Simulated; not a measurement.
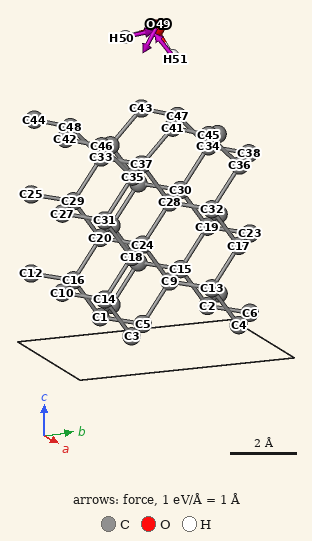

Starting geometry of a slab of composition H$_{2}$C$_{48}$O (cut from the Fd-3m phase) with the computed forces as purple arrows. Style: ball-and-stick. Shown: the cell of the calculation, outlined in the plane, without the vacuum (origin shifted), slightly off an axis.

Case: 1 H2O a cell, tilted, over a top C site. The slab is the (1 1 0) face of C with H2O on it. 24 atoms are held fixed.

All numbers below come from DFT PBE+D3(BJ), scalar-relativistic, plane waves, PAW. Set-up: plane-wave cutoff 420 eV; k-point mesh 3 × 2 × 1; occupations gaussian; smearing width 0.05 eV; no spin polarisation; dipole correction; atoms relaxed in a fixed cell; force threshold 0.04 eV/Å; at most 100 steps.

### Is this structure relaxed? If not, where do the atoms go?

It isn't relaxed: the largest force vector, on H atoms, is 0.91 eV/Å. The final displacements have little in common with the starting forces (cosine between the two patterns 0.19). After 17 accepted moves (22 points after the start) the energy has fallen by 0.156 eV per cell of the calculation. Largest force component left free by the constraints: 0.88 eV/Å at the start, 0.0062 eV/Å at the end. The line search rejected the trial steps at points 4, 11, 16, 18 of the run, counted from 0. 1 step only repeated the SCF at the same geometry. The O atom moves most: 1.41 Å at 67° to the normal (−c side). By element the largest moves are O 1.41 Å, H 1.01 Å, C 0.02 Å. The lattice vectors keep their values. Among the contacts that change: H–O 0.990 → 0.971 Å, C–C 1.479 → 1.489 Å. Cost: 5.7 min on 4 threads of Intel(R) Xeon(R) 6975P-C (Granite Rapids) (shared host), peak memory 2.3 GiB.

Limits of the set-up: the k-point mesh may be coarse for a cell with partly filled bands; the periodic images lie only 5.0 Å apart, so the values are limited by the cell's size.
